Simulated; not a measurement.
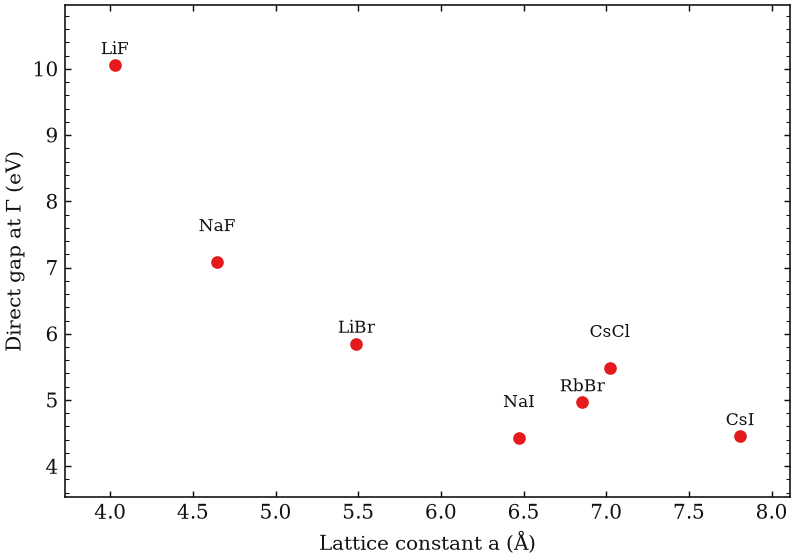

Direct gap at Γ, for seven rocksalt crystals against the lattice constant, each in its database cell. All by LAPW with r2SCAN, without spin-orbit coupling, no moments; potentials: all-electron LAPW.

Does the value at Γ follow the lattice constant?

Answer. Loosely: it tends to fall by about 1.3 eV per Å (correlation −0.88). More than one element changes from compound to compound, so size isn't the only cause. The lowest value is 4.43 eV (NaI) and the highest 10.06 eV (LiF).

| compound | a (Å) | k mesh | Γ (eV) |
| --- | --- | --- | --- |
| LiF | 4.028 | 10×10×10 | 10.06 |
| NaF | 4.647 | 10×10×10 | 7.09 |
| LiBr | 5.489 | 8×8×8 | 5.85 |
| NaI | 6.473 | 8×8×8 | 4.43 |
| RbBr | 6.855 | 6×6×6 | 4.97 |
| CsCl | 7.020 | 8×8×8 | 5.49 |
| CsI | 7.810 | 6×6×6 | 4.46 |

LDA, GGA and most meta-GGA functionals understate gaps. Spin-orbit coupling is left out, which matters for Cs, I and Br. The usual form of CsCl is CsCl-type. The usual form of CsI is CsCl-type.

Timing: 7 timed runs behind this (inputs of 2 atoms) took 2.4 to 13 s of wall time each (median 5.7 s), on one thread of various AMD EPYC and Intel Xeon processors (where recorded). Some hosts were shared, so the times are rough. The program was a development build.
